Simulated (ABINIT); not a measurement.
# P in ABINIT: further runs

Aim: see how the results for P move with the level of theory and the settings. Levels: PBEsol, LDA. Tasks: single point.

All numbers are computed with ABINIT 10.8.3 (patched build); they aren't measurements. Logs are shortened: lines on timing, memory, paths and dates and some standing lists are left out, and cuts for length are marked. The log counts tension as positive stress, the text compression.

## (1) The slab as given

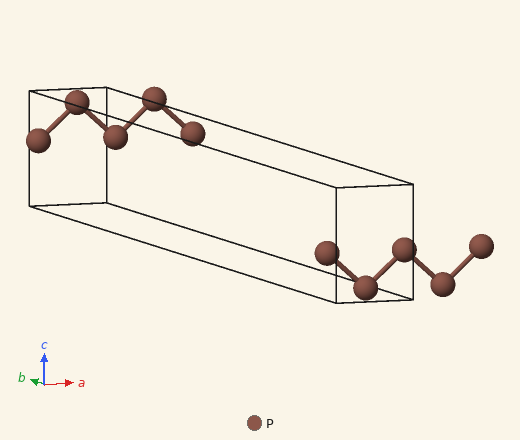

The structure, seen slightly off an axis (phosphorus brown).

## (2) Single point, PBEsol

File run.abi:

```
# Pseudopotentials
pp_dirpath "./"
pseudos "P.upf"

# Structure
acell 6.2053460586 65.8702420887 8.753371488
rprim
     1.0000000000     0.0000000000     0.0000000000
     0.0000000000     1.0000000000     0.0000000000
     0.0000000000     0.0000000000     1.0000000000
ntypat 1
znucl 15
natom 4
typat 1 1 1 1
xred
     0.5000000000     0.9702614300     0.9078492800
     0.5000000000     0.0297385700     0.0921507200
     0.0000000000     0.0297385700     0.4078492800
     0.0000000000     0.9702614300     0.5921507200
chkprim 0
chksymtnons 0
tolsym 1.0e-6

# Plane-wave basis
ecut 22.0

# k points
kptopt 1
ngkpt 6 1 4
nshiftk 1
shiftk 0.0 0.0 0.0

# Exchange and correlation
ixc -116133

# Bands and occupations
nband 14
occopt 3
tsmear 0.05 eV

# SCF cycle
nstep 100
tolvrs 1.0e-10

# Output
iomode 3
prtwf 0
prtden 0
prteig 0
prtebands 0
prtvol 2
```

Potentials or basis: PseudoDojo NC SR PBEsol v0.4.1 standard.

Started as:

```sh
$ mpirun --bind-to none -np 4 abinit run.abi > log 2>&1
```

run.abo:

```text
.Version 10.8.3 of ABINIT
 Symmetries : space group Pm n a (# 53); Bravais oP (primitive ortho.)
================================================================================
 Values of the parameters that define the memory need of the present run
     intxc =       0    ionmov =       0      iscf =       7    lmnmax =       6
     lnmax =       6     mgfft =     288  mpssoang =       3    mqgrid =   13909
     natom =       4  nloc_mem =       1    nspden =       1   nspinor =       1
    nsppol =       1      nsym =       8    n1xccc =    2501    ntypat =       1
    occopt =       3   xclevel =       2
       mpw =       17733          nfft =      345600          nkpt =          12
================================================================================
================================================================================

--------------------------------------------------------------------------------
------------- Echo of variables that govern the present computation ------------
--------------------------------------------------------------------------------
 -outvars: echo values of preprocessed input variables --------
            acell      6.2053460586E+00  6.5870242089E+01  8.7533714880E+00 Bohr
              amu      3.09737620E+01
          chkprim           0
      chksymtnons           0
             ecut      2.20000000E+01 Hartree
              ixc     -116133
         kptrlatt        6    0    0      0    1    0      0    0    4
          kptrlen      3.50134860E+01
            natom           4
            nband          14
            ngfft          30     288      40
             nkpt          12
            nstep         100
             nsym           8
           ntypat           1
           occopt           3
           prtden           0
        prtebands           0
           prteig           0
           prtvol           2
            prtwf           0
          spgroup          53
           tolsym      1.00000000E-06
           tolvrs      1.00000000E-10
           tsmear      1.83746611E-03 Hartree
            typat      1  1  1  1
           xangst      1.6418638589E+00  3.3820432711E+01  4.2052347660E+00
                       1.6418638589E+00  1.0365982554E+00  4.2684994084E-01
                       0.0000000000E+00  1.0365982554E+00  1.8891924126E+00
                       0.0000000000E+00  3.3820432711E+01  2.7428922943E+00
            xcart      3.1026730293E+00  6.3911355283E+01  7.9467420030E+00
                       3.1026730293E+00  1.9588868053E+00  8.0662948505E-01
                       0.0000000000E+00  1.9588868053E+00  3.5700562590E+00
                       0.0000000000E+00  6.3911355283E+01  5.1833152290E+00
             xred      5.0000000000E-01  9.7026143000E-01  9.0784928000E-01
                       5.0000000000E-01  2.9738570000E-02  9.2150720000E-02
                       0.0000000000E+00  2.9738570000E-02  4.0784928000E-01
                       0.0000000000E+00  9.7026143000E-01  5.9215072000E-01
            znucl       15.00000

================================================================================

 chkinp: Checking input parameters for consistency.

================================================================================
== DATASET  1 ==================================================================

--- !DatasetInfo
iteration_state: {dtset: 1, }
dimensions: {natom: 4, nkpt: 12, mband: 14, nsppol: 1, nspinor: 1, nspden: 1, mpw: 17733, }
cutoff_energies: {ecut:  22.0, pawecutdg:  -1.0, }
electrons: {nelect:   2.00000000E+01, charge:   0.00000000E+00, occopt:   3.00000000E+00, tsmear:   1.83746611E-03, }
meta: {optdriver: 0, ionmov: 0, optcell: 0, iscf: 7, paral_kgb: 0, }
...

 Real(R)+Recip(G) space primitive vectors, cartesian coordinates (Bohr,Bohr^-1):
 R(1)=  6.2053461  0.0000000  0.0000000  G(1)=  0.1611514  0.0000000  0.0000000
 R(2)=  0.0000000 65.8702421  0.0000000  G(2)=  0.0000000  0.0151814  0.0000000
 R(3)=  0.0000000  0.0000000  8.7533715  G(3)=  0.0000000  0.0000000  0.1142417
 Unit cell volume ucvol=  3.5779200E+03 bohr^3
 Angles (23,13,12)=  9.00000000E+01  9.00000000E+01  9.00000000E+01 degrees

[... 153 lines left out ...]
  1.86E-21 1.86E-21 3.13E-21 3.13E-21 2.28E-19 2.40E-19
   0.3333  0.0000  0.5000    1  7.19532E-21 kpt; spin; max resid(k); each band:
  4.61E-22 4.61E-22 7.34E-22 7.34E-22 3.73E-22 3.73E-22 5.70E-22 5.70E-22
  9.56E-22 9.56E-22 7.20E-21 7.20E-21 3.97E-21 3.97E-21
   0.5000  0.0000  0.5000    1  1.19081E-21 kpt; spin; max resid(k); each band:
  4.16E-22 4.16E-22 5.37E-22 5.37E-22 1.24E-22 1.24E-22 3.41E-22 3.41E-22
  6.97E-22 6.97E-22 1.19E-21 1.19E-21 5.00E-22 5.00E-22
 reduced coordinates (array xred) for    4 atoms
       0.500000000000      0.970261430000      0.907849280000
       0.500000000000      0.029738570000      0.092150720000
       0.000000000000      0.029738570000      0.407849280000
       0.000000000000      0.970261430000      0.592150720000
 rms dE/dt=  3.5720E-02; max dE/dt=  4.8506E-02; dE/dt below (all hartree)
    1       0.000000000000      0.038404103281     -0.048505976400
    2       0.000000000000     -0.038404103281      0.048505976400
    3      -0.000000000000     -0.038404103281     -0.048505976400
    4       0.000000000000      0.038404103281      0.048505976400

 cartesian coordinates (angstrom) at end:
    1      1.64186385887508    33.82043271097110     4.20523476603568
    2      1.64186385887508     1.03659825538515     0.42684994083954
    3      0.00000000000000     1.03659825538515     1.88919241259807
    4      0.00000000000000    33.82043271097110     2.74289229427715

 cartesian forces (hartree/bohr) at end:
    1     -0.00000000000000    -0.00058302659992     0.00554140498514
    2     -0.00000000000000     0.00058302659992    -0.00554140498514
    3      0.00000000000000     0.00058302659992     0.00554140498514
    4     -0.00000000000000    -0.00058302659992    -0.00554140498514
 frms,max,avg= 3.2169908E-03 5.5414050E-03   0.000E+00  0.000E+00  0.000E+00 h/b

 cartesian forces (eV/Angstrom) at end:
    1     -0.00000000000000    -0.02998043318201     0.28495050125259
    2     -0.00000000000000     0.02998043318201    -0.28495050125259
    3      0.00000000000000     0.02998043318201     0.28495050125259
    4     -0.00000000000000    -0.02998043318201    -0.28495050125259
 frms,max,avg= 1.6542432E-01 2.8495050E-01   0.000E+00  0.000E+00  0.000E+00 e/A
 length scales=  6.205346058600 65.870242088700  8.753371488000 bohr
              =  3.283727717750 34.857030966356  4.632084706875 angstroms
 Fermi (or HOMO) energy (hartree) =  -0.11329   Average Vxc (hartree)=  -0.06388
 Eigenvalues (hartree) for nkpt=  12  k points:
 kpt#   1, nband= 14, wtk=  0.04167, kpt=  0.0000  0.0000  0.0000 (reduced coord)
  -0.68764   -0.59591   -0.47142   -0.34381   -0.30065   -0.30000   -0.25808   -0.19942
  -0.19087   -0.12957   -0.09732   -0.07717   -0.03668   -0.00980
      occupation numbers for kpt#   1
   2.00000    2.00000    2.00000    2.00000    2.00000    2.00000    2.00000    2.00000
   2.00000    1.99972    0.00034    0.00000    0.00000    0.00000
 kpt#   2, nband= 14, wtk=  0.08333, kpt=  0.1667  0.0000  0.0000 (reduced coord)
  -0.67535   -0.58309   -0.47736   -0.33482   -0.31825   -0.31007   -0.28917   -0.24367
  -0.18777   -0.13338   -0.08599   -0.06085    0.00927    0.02550
      occupation numbers for kpt#   2
   2.00000    2.00000    2.00000    2.00000    2.00000    2.00000    2.00000    2.00000
   2.00000    1.99996    0.00000    0.00000    0.00000    0.00000
 kpt#   3, nband= 14, wtk=  0.08333, kpt=  0.3333  0.0000  0.0000 (reduced coord)
  -0.63922   -0.54494   -0.51690   -0.39989   -0.33984   -0.31482   -0.25983   -0.23983
  -0.20099   -0.16268   -0.08985   -0.06201   -0.04930   -0.02937
      occupation numbers for kpt#   3
   2.00000    2.00000    2.00000    2.00000    2.00000    2.00000    2.00000    2.00000
[... 40 lines left out ...]
      occupation numbers for kpt#  10
   2.00000    2.00000    2.00000    2.00000    2.00000    2.00000    2.00000    2.00000
   2.00000    2.00000    0.00000    0.00000    0.00000    0.00000
 kpt#  11, nband= 14, wtk=  0.08333, kpt=  0.3333  0.0000  0.5000 (reduced coord)
  -0.60188   -0.60188   -0.45676   -0.45676   -0.34509   -0.34509   -0.24887   -0.24887
  -0.18475   -0.18475   -0.02928   -0.02928   -0.00760   -0.00760
      occupation numbers for kpt#  11
   2.00000    2.00000    2.00000    2.00000    2.00000    2.00000    2.00000    2.00000
   2.00000    2.00000    0.00000    0.00000    0.00000    0.00000
 kpt#  12, nband= 14, wtk=  0.04167, kpt=  0.5000  0.0000  0.5000 (reduced coord)
  -0.56927   -0.56927   -0.49795   -0.49795   -0.31707   -0.31707   -0.29871   -0.29871
  -0.16939   -0.16939   -0.04628   -0.04628    0.00693    0.00693
      occupation numbers for kpt#  12
   2.00000    2.00000    2.00000    2.00000    2.00000    2.00000    2.00000    2.00000
   2.00000    2.00000    0.00000    0.00000    0.00000    0.00000
 Total charge density [el/Bohr^3]
)     Maximum=    1.2515E-01  at reduced coord.    0.6667    0.9688    0.8000
)Next maximum=    1.2515E-01  at reduced coord.    0.3333    0.9688    0.8000
)     Minimum=    0.0000E+00  at reduced coord.    0.0000    0.2014    0.0000
)Next minimum=    0.0000E+00  at reduced coord.    0.0333    0.2014    0.0000
   Integrated=    2.0000E+01

--- !EnergyTerms
iteration_state     : {dtset: 1, }
comment             : Components of total free energy in Hartree
kinetic             :  1.00446238631804E+01
hartree             :  1.96723845627186E+02
xc                  : -8.11981344131804E+00
Ewald energy        :  1.75335394054807E+02
psp_core            :  1.63496313843849E-01
local_psp           : -4.06026324401120E+02
non_local_psp       :  4.20403282775255E+00
internal            : -2.76747451556685E+01
'-kT*entropy'       : -5.48340131836857E-07
total_energy        : -2.76747457040087E+01
total_energy_eV     : -7.53068194611084E+02
band_energy         : -7.18916344471399E+00
...

 Cartesian components of stress tensor (hartree/bohr^3)
  sigma(1 1)=  2.68639503E-06  sigma(3 2)=  0.00000000E+00
  sigma(2 2)= -1.25245540E-06  sigma(3 1)=  0.00000000E+00
  sigma(3 3)=  7.09286946E-07  sigma(2 1)=  0.00000000E+00

-Cartesian components of stress tensor (GPa)         [Pressure= -2.1019E-02 GPa]
- sigma(1 1)=  7.90364706E-02  sigma(3 2)=  0.00000000E+00
- sigma(2 2)= -3.68485101E-02  sigma(3 1)=  0.00000000E+00
- sigma(3 3)=  2.08679424E-02  sigma(2 1)=  0.00000000E+00

== END DATASET(S) ==============================================================
================================================================================

 -outvars: echo values of variables after computation  --------
            acell      6.2053460586E+00  6.5870242089E+01  8.7533714880E+00 Bohr
           etotal     -2.7674745704E+01
            fcart     -2.0657977152E-31 -5.8302659992E-04  5.5414049851E-03
                      -1.5890751655E-32  5.8302659992E-04 -5.5414049851E-03
                       2.3836127483E-31  5.8302659992E-04  5.5414049851E-03
                      -1.5890751655E-32 -5.8302659992E-04 -5.5414049851E-03
           strten      2.6863950322E-06 -1.2524554002E-06  7.0928694566E-07
                       0.0000000000E+00  0.0000000000E+00  0.0000000000E+00
           xangst      1.6418638589E+00  3.3820432711E+01  4.2052347660E+00
                       1.6418638589E+00  1.0365982554E+00  4.2684994084E-01
                       0.0000000000E+00  1.0365982554E+00  1.8891924126E+00
                       0.0000000000E+00  3.3820432711E+01  2.7428922943E+00
             xred      5.0000000000E-01  9.7026143000E-01  9.0784928000E-01
                       5.0000000000E-01  2.9738570000E-02  9.2150720000E-02
                       0.0000000000E+00  2.9738570000E-02  4.0784928000E-01
                       0.0000000000E+00  9.7026143000E-01  5.9215072000E-01
 Calculation completed.
```

Run time: 78 s. Hardware: 4 MPI ranks of Intel Xeon 6975P-C (Granite Rapids), shared host; peak memory 0.72 GiB.

Results:

- Free energy: -753.0682 eV
- Largest force: 0.287 eV/Å
- Band gap on the k mesh: 0.88 eV, direct
- Valence electrons inside the program's atomic spheres: P 2.77 (radii [1.0584] Å)

Forces in eV/Å, atoms in the order of the input:
```
P    0.000 -0.030  0.285
P    0.000  0.030 -0.285
P    0.000  0.030  0.285
P    0.000 -0.030 -0.285
```

PBEsol gaps usually lie below the measured ones, often by a third to a half.

## (3) Single point, LDA

run.abi: that of step 2 with these lines changed.

```diff
@@ -24,3 +24,3 @@
 # Plane-wave basis
-ecut 22.0
+ecut 18.0
 
@@ -33,3 +33,3 @@
 # Exchange and correlation
-ixc -116133
+ixc 7
 
@@ -50,2 +50,2 @@
 prtebands 0
-prtvol 2
+enunit 1
```

Potentials or basis: PseudoDojo NC SR LDA v0.4.1 standard.

Started as:

```sh
$ mpirun --bind-to none -np 4 abinit run.abi > log 2>&1
```

run.abo:

```text
.Version 10.8.3 of ABINIT
 Symmetries : space group Pm n a (# 53); Bravais oP (primitive ortho.)
================================================================================
 Values of the parameters that define the memory need of the present run
     intxc =       0    ionmov =       0      iscf =       7    lmnmax =       6
     lnmax =       6     mgfft =     256  mpssoang =       3    mqgrid =   12581
     natom =       4  nloc_mem =       1    nspden =       1   nspinor =       1
    nsppol =       1      nsym =       8    n1xccc =    2501    ntypat =       1
    occopt =       3   xclevel =       1
       mpw =       13102          nfft =      221184          nkpt =          12
================================================================================
================================================================================

--------------------------------------------------------------------------------
------------- Echo of variables that govern the present computation ------------
--------------------------------------------------------------------------------
 -outvars: echo values of preprocessed input variables --------
            acell      6.2053460586E+00  6.5870242089E+01  8.7533714880E+00 Bohr
              amu      3.09737620E+01
          chkprim           0
      chksymtnons           0
             ecut      1.80000000E+01 Hartree
           enunit           1
              ixc           7
[... 227 lines left out ...]
hartree             :  1.96727864170523E+02
xc                  : -8.15733101810642E+00
Ewald energy        :  1.75335394054807E+02
psp_core            :  1.57222804195493E-01
local_psp           : -4.06206807696817E+02
non_local_psp       :  4.26710728833337E+00
internal            : -2.78023628335514E+01
'-kT*entropy'       : -7.32733472404932E-07
total_energy        : -2.78023635662848E+01
total_energy_eV     : -7.56540853553367E+02
band_energy         : -7.28972738616667E+00
...

 Cartesian components of stress tensor (hartree/bohr^3)
  sigma(1 1)=  1.32222695E-05  sigma(3 2)=  0.00000000E+00
  sigma(2 2)=  3.76629637E-06  sigma(3 1)=  0.00000000E+00
  sigma(3 3)=  1.03005095E-05  sigma(2 1)=  0.00000000E+00

-Cartesian components of stress tensor (GPa)         [Pressure= -2.6762E-01 GPa]
- sigma(1 1)=  3.89012601E-01  sigma(3 2)=  0.00000000E+00
- sigma(2 2)=  1.10808265E-01  sigma(3 1)=  0.00000000E+00
- sigma(3 3)=  3.03051453E-01  sigma(2 1)=  0.00000000E+00

== END DATASET(S) ==============================================================
================================================================================

 -outvars: echo values of variables after computation  --------
            acell      6.2053460586E+00  6.5870242089E+01  8.7533714880E+00 Bohr
           etotal     -2.7802363566E+01
            fcart     -0.0000000000E+00  1.5906151431E-03  3.3337967581E-03
                      -0.0000000000E+00 -1.5906151431E-03 -3.3337967581E-03
                      -0.0000000000E+00 -1.5906151431E-03  3.3337967581E-03
                      -0.0000000000E+00  1.5906151431E-03 -3.3337967581E-03
           strten      1.3222269547E-05  3.7662963694E-06  1.0300509529E-05
                       0.0000000000E+00  0.0000000000E+00  0.0000000000E+00
           xangst      1.6418638589E+00  3.3820432711E+01  4.2052347660E+00
                       1.6418638589E+00  1.0365982554E+00  4.2684994084E-01
                       0.0000000000E+00  1.0365982554E+00  1.8891924126E+00
                       0.0000000000E+00  3.3820432711E+01  2.7428922943E+00
             xred      5.0000000000E-01  9.7026143000E-01  9.0784928000E-01
                       5.0000000000E-01  2.9738570000E-02  9.2150720000E-02
                       0.0000000000E+00  2.9738570000E-02  4.0784928000E-01
                       0.0000000000E+00  9.7026143000E-01  5.9215072000E-01
 Calculation completed.
```

Run time: 75 s. Hardware: 4 MPI ranks of Arm Neoverse V2, shared host; peak memory 0.44 GiB.

What came out:

```yaml
Free_energy: -756.5409 eV
Largest_force: 0.190 eV/Å
Band_gap_on_the_k_mesh: 0.85 eV, direct
Valence_electrons_inside_the_program's_atomic_spheres: P 2.79 (radii [1.0584] Å)
```

Forces on the atoms (eV/Å):
```
P    0.000  0.082  0.171
P    0.000 -0.082 -0.171
P    0.000 -0.082  0.171
P    0.000  0.082 -0.171
```

LDA gaps usually lie below the measured ones, often by a third to a half.
